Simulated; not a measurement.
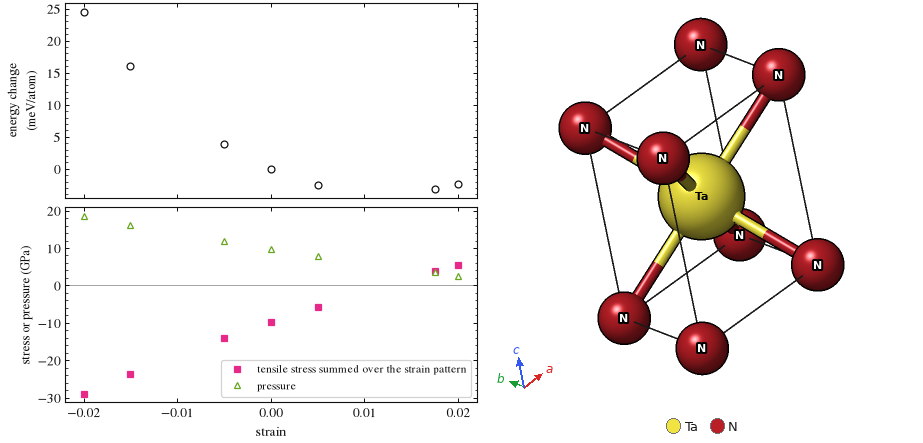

The picture above shows the energy change, tensile stress summed over the strain pattern and pressure against strain for TaN, space group Fm-3m (No. 225). The cell is drawn beside the plot.

Structure:
```yaml
crystal:
  lattice:
    - [0.00000, 2.17900, 2.17900]
    - [2.17900, 0.00000, 2.17900]
    - [2.17900, 2.17900, 0.00000]
  atoms:
    - { symbol: Ta, position: [0.50000, 0.50000, 0.50000] }
    - { symbol: N, position: [0.00000, 0.00000, 0.00000] }
```

Method: homogeneous strain of a crystal along one Voigt pattern with engineering shear, fractional coordinates fixed, by plane-wave density functional theory with PAW datasets, free energies less that of the undisturbed cell, pressure positive in compression; scalar-relativistic. Level: r2SCAN, no spin polarisation.

| setting | value |
| --- | --- |
| wave cutoff | 500 eV |
| k mesh | 18×18×18 |
| occupations | Gaussian |
| smearing width | 0.15 eV |
| k shift | (0, 0, 0) (mesh steps) |
| start | as given |
| strain pattern | (0, 1, 0, 0, 0, 0) (xx yy zz yz xz xy with engineering shear) |

The points at strain −0.0100, 0.0100 and 0.0150 are left out of the plot. What values does the calculation give there?

```json
{"strain": "-0.0100", "energy change (meV/atom)": "9.17", "tensile stress summed over the strain pattern (GPa)": "-18.8", "pressure (GPa)": "13.9"}
{"strain": "0.0100", "energy change (meV/atom)": "-3.67", "tensile stress summed over the strain pattern (GPa)": "-1.7", "pressure (GPa)": "6.0"}
{"strain": "0.0150", "energy change (meV/atom)": "-3.62", "tensile stress summed over the strain pattern (GPa)": "2.0", "pressure (GPa)": "4.3"}
```

Keep in mind: reference crystal is not relaxed.

Run times: 10 of the runs behind this (r2SCAN single point; inputs of 2 atoms) took 13 to 52 s of wall time each (median 44 s), on one thread of Intel Xeon at 2.5 GHz (Skylake/Cascade Lake) or Intel Xeon at 2.7 GHz. Launch command: `dft run input.yaml --threads 1 --pin off --max-ram 2560MiB --backend cpu --events-out ev --progress --plain --runs-dir out`. The hosts were shared, so the times are rough. The program was a development build.
